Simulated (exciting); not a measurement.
System: rocksalt PbTe, space group Fm-3m, 2 atoms in the primitive cell.

Space group Fm-3m (No. 225). a = 6.462 Å, b = 6.462 Å, c = 6.462 Å, α = 90.00°, β = 90.00°, γ = 90.00°
```tsv
atom	site	symmetry	x	y	z
Pb	4a	m-3m	0.0000	0.0000	0.0000
Te	4b	m-3m	0.5000	0.0000	0.0000
```

exciting sodium; PBE, all-electron LAPW+lo, shipped species files, valence relativity iora*, spin-orbit coupling, no magnetisation, 5×5×5 k mesh, Fermi-Dirac smearing of 0.05 eV.

What does the calculation give for the electronic structure? The path is Γ–X–W–K–Γ–L–U–W–L–K|U–X.

A semiconductor. The gap along this path is 0.10 eV and direct: both edges lie at L. It is not wide against the smearing used. The top valence band spans 2.6 eV and the lowest conduction band 3.5 eV. The direct gaps are 3.85 eV at Γ, 1.96 eV at W and 5.83 eV at X.

With spin-orbit coupling, semilocal functionals often invert the band edges at L; the gap is given by its size, and a larger one can be an inverted one. LDA, GGA and most meta-GGA functionals understate gaps.

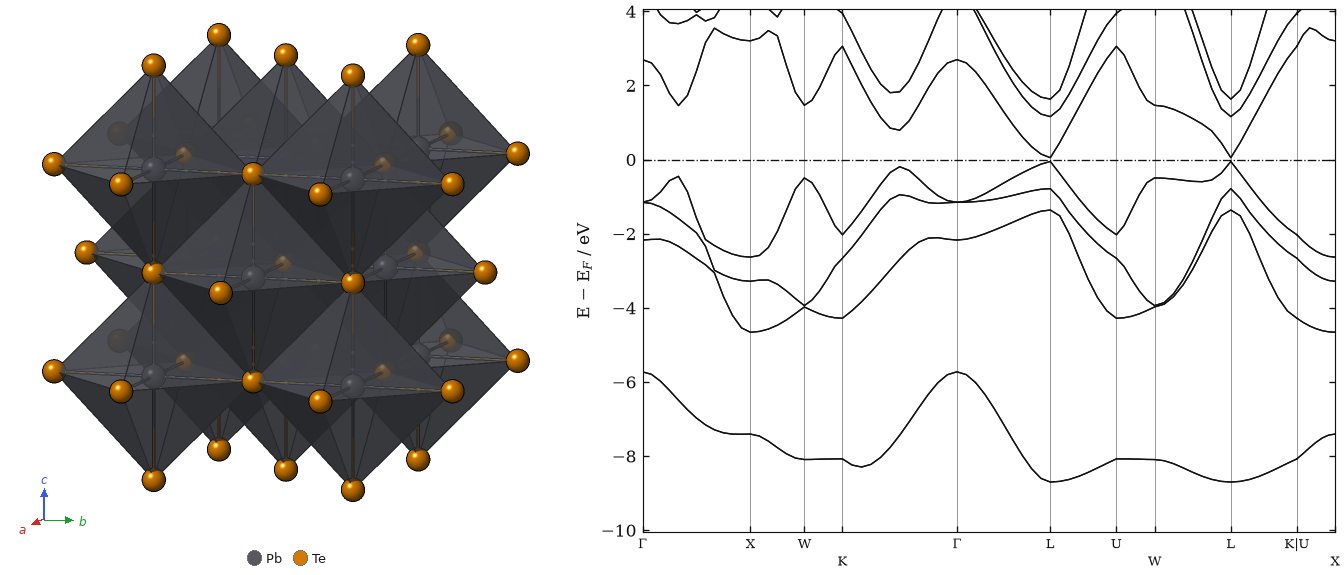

Band structure, beside the structure. Energies are counted from the Fermi level, put mid-gap where there is a gap.

Time and hardware: the PBE band structure with spin-orbit coupling behind this (2 atoms in its input) needed 4.6 min on one thread of Arm Neoverse N1. Launch command: `OMP_NUM_THREADS=1 exciting_smp`. The host was shared with other jobs, which can slow a run.
